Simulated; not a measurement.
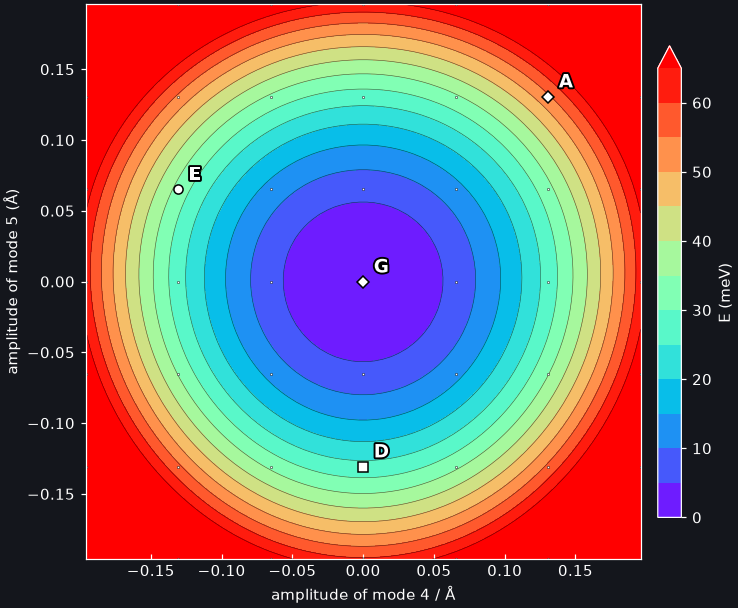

ZnS (P6_3mc, No. 186; 4 atoms in the cell). The energy is mapped over two normal modes frozen in (zone-centre modes of the 4-atom cell of this scan). Coordinates scanned: (1) amplitude of mode 4 (70 cm⁻¹), largest displacement; (2) amplitude of mode 5 (70 cm⁻¹), largest displacement. Nothing is relaxed (the cell and all other modes fixed). The grid has 7 × 7 points; 28 points were computed and 21 follow by symmetry. Points are written as (first, second). Energies are in meV per cell, from the lowest grid point. Level of theory: DFT PBE, scalar-relativistic, plane waves, PAW. Settings: cutoff 520 eV, k-mesh 9×9×4 in the order of the run's cell vectors, gaussian smearing 0.05 eV, no spin polarisation.

In the figure: filled contours, dots at the grid points, one colour for all values above the top of the scale, lettered points. Between grid points the surface is interpolated.

> Is D the lowest point of the computed grid?

No. D lies 27 meV above the lowest grid point, which is at (0.000 Å, 0.000 Å).

> What kind of point is each of A, D, E, G: minimum, saddle, maximum or slope?

A: on a slope; D: on a slope; E: on a slope; G: minimum. (In these two coordinates alone; a stationary point may lie a little off the grid point.)

Timing: the run behind this (4 atoms in its input) took 13 min of wall time on one thread of Arm Neoverse V1. Command: `dft run input.yaml --threads 1 --pin off --max-ram 2048MiB --backend cpu --events-out ev --progress --plain --runs-dir out`. The host was shared, and the program was a development build.
